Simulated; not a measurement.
# NiSi: a changed input and its effect

System: NiSi (Pnma, 8 atoms in the cell).
Method of run 1: Kohn-Sham DFT of a periodic cell, PBE, all-electron LAPW, scalar-relativistic, spin-polarised.

The structure derives from an entry of the Crystallography Open Database. Text and figures count atoms from 1; the logs count them from 0 in places.

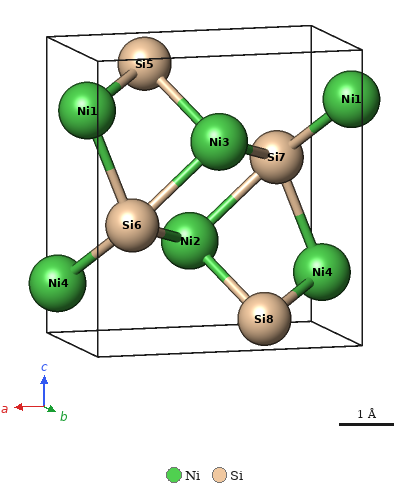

The structure (ball-and-stick view of the cell of the calculation, seen at an oblique angle; atoms are numbered from 1 in the order of the input). Near neighbours in the crystal (not all of them lie inside the picture): Ni has 6 Si at 2.28 to 2.40 Å; Si has 6 Ni at 2.28 to 2.40 Å.

Input file, run 1:
```yaml
crystal:
  lattice:
    - [5.1731, 0.0, 0.0]
    - [0.0, 3.3381, 0.0]
    - [0.0, 0.0, 5.6049]
  atoms:
    - { symbol: Ni, position: [0.99221, 0.75, 0.81248], spin: 1.0 }
    - { symbol: Ni, position: [0.50779, 0.25, 0.31248], spin: 1.0 }
    - { symbol: Ni, position: [0.49221, 0.75, 0.68752], spin: 1.0 }
    - { symbol: Ni, position: [0.00779, 0.25, 0.18752], spin: 1.0 }
    - { symbol: Si, position: [0.67872, 0.25, 0.9175] }
    - { symbol: Si, position: [0.82128, 0.75, 0.4175] }
    - { symbol: Si, position: [0.17872, 0.25, 0.5825] }
    - { symbol: Si, position: [0.32128, 0.75, 0.0825] }
kpoints:
  mp_grid: { grid: [5, 8, 5] }
scf:
  occupations: { method: fermi_dirac, width: 0.05 }
hamiltonian:
  xc: pbe
  pseudopotentials: { kind: all_electron, lapw: { basis_error: 0.001 } }
magnetization:
  spin_polarized: true
output:
  forces: true
  stress: true
  eigenvalues: true
  populations: true
```

Launched with:
```bash
dft run input.yaml --threads 4 --pin off --max-ram 14336MiB --backend cpu --events-out ev --progress --plain --runs-dir out
```

Hardware: 4 threads of AMD EPYC (Zen 5), 192 GiB of memory available, shared host.

Output, shortened to warnings, some set-up lines, iterations and results (run 1):
```
WARN: the starting moments were not kept: the SCF closed with an absolute magnetisation of 2.5e-6 μB, where they sum to 4 μB in size (4 sites). That is at most 0.1 of that sum. Measured as dr2_m measures the in/out step, that magnetisation stands 9.5e-14 eV from none, at or under the dr2_threshold of 1.0e-7 eV: it is no larger than a step whose dr2_m would equal this threshold. The system may …
Basis set: ecut = 314.3289960568971 eV, 1223 PW (Γ), exchange–correlation at level 2
Symmetry: 8 space group operations
k-points: 45 of 200
Initial density: superposition of atomic densities (chi_scale 0.1, normalization cell)
[...]
SCF iter   1: F=—  HF=-197105.539496 eV  |F-HF|=—  |Δ(HF+E_count)|=         —  Δρ=4.66e-2 (↑2.51e-2 ↓4.66e-2)  dr2=2.74e0  dr2_m=8.56e-1  M=0.251 μB ∫|m|=0.528 μB  β_m=0.30  …
SCF iter   2: F=—  HF=-197105.183110 eV  |F-HF|=—  |Δ(HF+E_count)|=   3.56e-1  Δρ=3.20e-2 (↑2.00e-2 ↓3.20e-2)  dr2=1.21e0  dr2_m=4.46e-1  M=0.184 μB ∫|m|=0.433 μB  β_m=0.60  …
SCF iter   3: F=—  HF=-197106.413773 eV  |F-HF|=—  |Δ(HF+E_count)|=    1.23e0  Δρ=2.11e-2 (↑1.42e-2 ↓2.11e-2)  dr2=1.97e0  dr2_m=1.59e-2  M=0.036 μB ∫|m|=0.137 μB  β_m=0.45  …
SCF iter   4: F=—  HF=-197104.523022 eV  |F-HF|=—  |Δ(HF+E_count)|=    1.89e0  Δρ=3.43e-3 (↑3.43e-3 ↓3.20e-3)  dr2=5.75e-2  dr2_m=2.23e-4  M=0.009 μB ∫|m|=0.074 μB  β_m=0.72  …
SCF iter   5: F=—  HF=-197104.533426 eV  |F-HF|=—  |Δ(HF+E_count)|=         —  Δρ=1.78e-3 (↑1.78e-3 ↓1.72e-3)  dr2=1.87e-2  dr2_m=2.06e-5  M=0.004 μB ∫|m|=0.026 μB  β_m=0.86  …
SCF iter   6: F=—  HF=-197104.532549 eV  |F-HF|=—  |Δ(HF+E_count)|=   8.77e-4  Δρ=6.20e-4 (↑6.20e-4 ↓5.69e-4)  dr2=2.48e-3  dr2_m=1.05e-6  M=-0.000 μB ∫|m|=0.002 μB  β_m=0.89 …
SCF iter   7: F=—  HF=-197104.531920 eV  |F-HF|=—  |Δ(HF+E_count)|=   6.29e-4  Δρ=1.44e-4 (↑1.44e-4 ↓1.19e-4)  dr2=9.46e-5  dr2_m=4.06e-7  M=-0.000 μB ∫|m|=0.003 μB  β_m=0.90 …
SCF iter   8: F=—  HF=-197104.531908 eV  |F-HF|=—  |Δ(HF+E_count)|=   1.25e-5  Δρ=3.84e-5 (↑3.75e-5 ↓3.84e-5)  dr2=6.18e-6  dr2_m=2.89e-8  M=-0.000 μB ∫|m|=0.001 μB  β_m=0.93 …
SCF iter   9: F=—  HF=-197104.531907 eV  |F-HF|=—  |Δ(HF+E_count)|=   9.15e-7  Δρ=9.63e-6 (↑9.63e-6 ↓9.20e-6)  dr2=4.58e-7  dr2_m=6.27e-10  M=-0.000 μB ∫|m|=0.000 μB  …
SCF iter  10: F=—  HF=-197104.531907 eV  |F-HF|=—  |Δ(HF+E_count)|=   9.13e-8  Δρ=2.16e-6 (↑2.16e-6 ↓1.92e-6)  dr2=1.79e-8  dr2_m=2.96e-10  M=0.000 μB ∫|m|=0.000 μB  β_m=0.98 …
SCF iter  11: F=—  HF=-197104.531907 eV  |F-HF|=—  |Δ(HF+E_count)|=   3.70e-9  Δρ=4.88e-7 (↑4.88e-7 ↓3.87e-7)  dr2=6.27e-10  dr2_m=2.00e-11  M=0.000 μB ∫|m|=0.000 μB  …
SCF iter  12: F=-197104.531907 eV  HF=-197104.531907 eV  |F-HF|=6.98e-10  |Δ(HF+E_count)|=  8.73e-10  Δρ=1.63e-7 (↑1.63e-7 ↓1.56e-7)  dr2=1.36e-10  dr2_m=3.67e-13  M=0.000 μB …
SCF 1 converged in 12 iterations: F = -197104.531907 eV  dr2 = 1.36e-10
WARN: the starting moments were not kept: the SCF closed with an absolute magnetisation of 2.5e-6 μB, where they sum to 4 μB in size (4 sites). That is at most 0.1 of that sum. Measured as dr2_m measures the in/out step, that magnetisation stands 9.5e-14 eV from none, at or under the dr2_threshold …
SCF converged after 12 iterations
Magnetization: 0.0000 μB (60.0000 up, 60.0000 down)
Absolute magnetization: 0.0000 μB (∫|ρ↑−ρ↓|)
Spin contamination: 0.0000 ħ² per cell (⟨S²⟩ above its minimum at these occupations)
Per-site moments (μB) at R_I (Å): [(1.6941523028890515e-7, 1.2374967588378634), (1.6941523028890515e-7, 1.2374967588378634), (1.6941523028890515e-7, 1.2374967588378634), (1.6941523028890515e-7, 1.2374967588378634), (-2.4086395100653135e-9, 1.0402986324244732), (-2.4086395100653135e-9, …
Free energy (F): -197104.531907 eV
Harris-Foulkes:  -197104.531907 eV  (|F-HF|=6.98e-10)
Internal energy: -197104.513755 eV  (E = F + TS)
E sigma→0 (E₀):  -197104.522831 eV
Entropy (-TS):   -0.018152 eV (-2.269 meV/atom)
Fermi energy:    15.839001 eV
--- Per-component energies (eV) ---
  E_band       = -3951.333218
  E_kinetic    = 199845.193427
[...]
```

For run 2 the input was changed thus:
```diff
-    - { symbol: Ni, position: [0.99221, 0.75, 0.81248], spin: 1.0 }
-    - { symbol: Ni, position: [0.50779, 0.25, 0.31248], spin: 1.0 }
-    - { symbol: Ni, position: [0.49221, 0.75, 0.68752], spin: 1.0 }
-    - { symbol: Ni, position: [0.00779, 0.25, 0.18752], spin: 1.0 }
-    - { symbol: Si, position: [0.67872, 0.25, 0.9175] }
-    - { symbol: Si, position: [0.82128, 0.75, 0.4175] }
-    - { symbol: Si, position: [0.17872, 0.25, 0.5825] }
-    - { symbol: Si, position: [0.32128, 0.75, 0.0825] }
+    - { symbol: Ni, position: [0.99942, 0.749814, 0.810082], spin: 1.0 }
+    - { symbol: Ni, position: [0.516805, 0.24512, 0.314923], spin: 1.0 }
+    - { symbol: Ni, position: [0.494776, 0.75792, 0.688277], spin: 1.0 }
+    - { symbol: Ni, position: [0.003338, 0.244709, 0.1871], spin: 1.0 }
+    - { symbol: Si, position: [0.675381, 0.23914, 0.925774] }
+    - { symbol: Si, position: [0.827001, 0.76428, 0.409641] }
+    - { symbol: Si, position: [0.179038, 0.251028, 0.585349] }
+    - { symbol: Si, position: [0.325372, 0.75548, 0.083459] }
```

How does run 2 compare with run 1?

With the same functional and potentials, run 2 lies 12.4 meV per atom higher. The pressure goes from 1.73 to 2.17 GPa. The largest force goes from 0.052 to 0.921 eV/Å. The SCF takes 15 iterations against 12. The irreducible k-points go from 45 to 101. The plane waves at Γ go from 1223 to 1323. On the same kind of shared host run 2 took about 4.7 times as long.

Output, shortened to warnings, some set-up lines, iterations and results (run 2):
```
WARN: the starting moments were not kept: the SCF closed with an absolute magnetisation of 5.4e-6 μB, where they sum to 4 μB in size (4 sites). That is at most 0.1 of that sum. Measured as dr2_m measures the in/out step, that magnetisation stands 6.1e-13 eV from none, at or under the dr2_threshold of 1.0e-7 eV: it is no larger than a step whose dr2_m would equal this threshold. The system may …
Basis set: ecut = 332.6548689189217 eV, 1323 PW (Γ), exchange–correlation at level 2
Symmetry: 1 space group operations
k-points: 101 of 200 (time reversal used)
Initial density: superposition of atomic densities (chi_scale 0.1, normalization cell)
[...]
SCF iter   1: F=—  HF=-197105.472651 eV  |F-HF|=—  |Δ(HF+E_count)|=         —  Δρ=4.78e-2 (↑2.61e-2 ↓4.78e-2)  dr2=2.85e0  dr2_m=9.12e-1  M=0.248 μB ∫|m|=0.522 μB  β_m=0.30  …
SCF iter   2: F=—  HF=-197105.104654 eV  |F-HF|=—  |Δ(HF+E_count)|=   3.68e-1  Δρ=3.28e-2 (↑2.09e-2 ↓3.28e-2)  dr2=1.27e0  dr2_m=4.75e-1  M=0.184 μB ∫|m|=0.428 μB  β_m=0.60  …
SCF iter   3: F=—  HF=-197106.171404 eV  |F-HF|=—  |Δ(HF+E_count)|=    1.07e0  Δρ=2.13e-2 (↑1.42e-2 ↓2.13e-2)  dr2=1.97e0  dr2_m=1.66e-2  M=0.035 μB ∫|m|=0.134 μB  β_m=0.45  …
SCF iter   4: F=—  HF=-197104.424521 eV  |F-HF|=—  |Δ(HF+E_count)|=    1.75e0  Δρ=3.46e-3 (↑3.46e-3 ↓3.22e-3)  dr2=5.79e-2  dr2_m=2.15e-4  M=0.009 μB ∫|m|=0.072 μB  β_m=0.73  …
SCF iter   5: F=—  HF=-197104.434249 eV  |F-HF|=—  |Δ(HF+E_count)|=         —  Δρ=1.75e-3 (↑1.75e-3 ↓1.67e-3)  dr2=1.74e-2  dr2_m=2.23e-5  M=0.003 μB ∫|m|=0.025 μB  β_m=0.86  …
[... 6 lines ...]
SCF iter  12: F=—  HF=-197104.432990 eV  |F-HF|=—  |Δ(HF+E_count)|=   4.20e-8  Δρ=5.64e-6 (↑5.64e-6 ↓5.28e-6)  dr2=2.02e-7  dr2_m=3.15e-10  M=0.000 μB ∫|m|=0.000 μB  β_m=0.50 …
SCF iter  13: F=—  HF=-197104.432990 eV  |F-HF|=—  |Δ(HF+E_count)|=   7.07e-8  Δρ=2.52e-6 (↑2.52e-6 ↓2.35e-6)  dr2=3.02e-8  dr2_m=2.67e-10  M=0.000 μB ∫|m|=0.000 μB  β_m=0.54 …
SCF iter  14: F=—  HF=-197104.432990 eV  |F-HF|=—  |Δ(HF+E_count)|=   3.52e-9  Δρ=8.31e-7 (↑7.23e-7 ↓8.31e-7)  dr2=3.64e-9  dr2_m=2.41e-11  M=0.000 μB ∫|m|=0.000 μB  β_m=0.51 …
SCF iter  15: F=-197104.432990 eV  HF=-197104.432990 eV  |F-HF|=7.63e-9  |Δ(HF+E_count)|=   1.51e-9  Δρ=5.44e-7 (↑5.40e-7 ↓5.44e-7)  dr2=2.77e-9  dr2_m=7.48e-12  M=0.000 μB …
SCF 1 converged in 15 iterations: F = -197104.432990 eV  dr2 = 2.77e-9
WARN: the starting moments were not kept: the SCF closed with an absolute magnetisation of 5.4e-6 μB, where they sum to 4 μB in size (4 sites). That is at most 0.1 of that sum. Measured as dr2_m measures the in/out step, that magnetisation stands 6.1e-13 eV from none, at or under the dr2_threshold …
SCF converged after 15 iterations
Magnetization: 0.0000 μB (60.0000 up, 60.0000 down)
Absolute magnetization: 0.0000 μB (∫|ρ↑−ρ↓|)
Spin contamination: 0.0000 ħ² per cell (⟨S²⟩ above its minimum at these occupations)
Per-site moments (μB) at R_I (Å): [(-2.4366081952109653e-7, 1.207974578258221), (-4.1465454891920217e-7, 1.207974578258221), (-1.4688436422716222e-7, 1.207974578258221), (-5.030281329254649e-7, 1.207974578258221), (1.9808452389469267e-7, 1.0190975545032406), (2.022837390924792e-7, …
Free energy (F): -197104.432990 eV
Harris-Foulkes:  -197104.432990 eV  (|F-HF|=7.63e-9)
Internal energy: -197104.414427 eV  (E = F + TS)
E sigma→0 (E₀):  -197104.423708 eV
Entropy (-TS):   -0.018563 eV (-2.320 meV/atom)
Fermi energy:    15.828603 eV
--- Per-component energies (eV) ---
  E_band       = -3951.414641
  E_kinetic    = 199845.892410
  E_xc         = -9203.430561
[...]
```

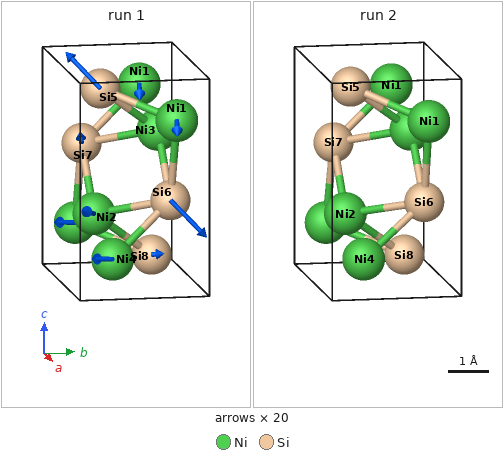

The two input geometries at one scale (ball-and-stick view of the cell of the calculation, seen slightly off an axis). The blue arrows on the first give the shifts of the atoms relative to the cell, with their mean removed, magnified 20 times. Si6 moves most: 0.067 Å. Largest moves by element: Si 0.067 Å, Ni 0.043 Å. (The mean shift of all atoms is removed.) The cell stays as it was. Among the contacts that change: Ni4–Si6 2.319 → 2.227 Å, Ni1–Si5 2.400 → 2.477 Å, Ni2–Si6 2.400 → 2.331 Å, Ni3–Si5 2.319 → 2.376 Å.

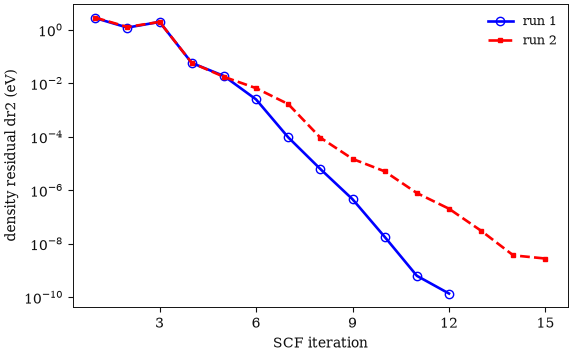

Convergence of the two runs: density residual dr2 against the SCF iteration. Run 1 takes 12 iterations in all, and run 2 takes 15.

The two runs side by side:

| quantity | run 1 | run 2 |
| --- | --- | --- |
| outcome | converged | converged |
| free energy per atom (eV) | −24638.0665 | −24638.0541 |
| energy per atom, smearing taken to zero (eV) | −24638.0654 | −24638.0530 |
| gap on the mesh (eV) | 0.00 | 0.00 |
| net moment of the cell (μB) | 0.00 | 0.00 |
| absolute moment of the cell (μB) | 0.00 | 0.00 |
| pressure (GPa) | 1.73 | 2.17 |
| largest force (eV/Å) | 0.052 | 0.921 |
| SCF iterations | 12 | 15 |
| irreducible k-points | 45 | 101 |
| plane waves at Γ | 1223 | 1323 |
| wall time (shared host) | 35 s | 2.7 min |

For both runs: Warnings: starting moments were lost or changed.
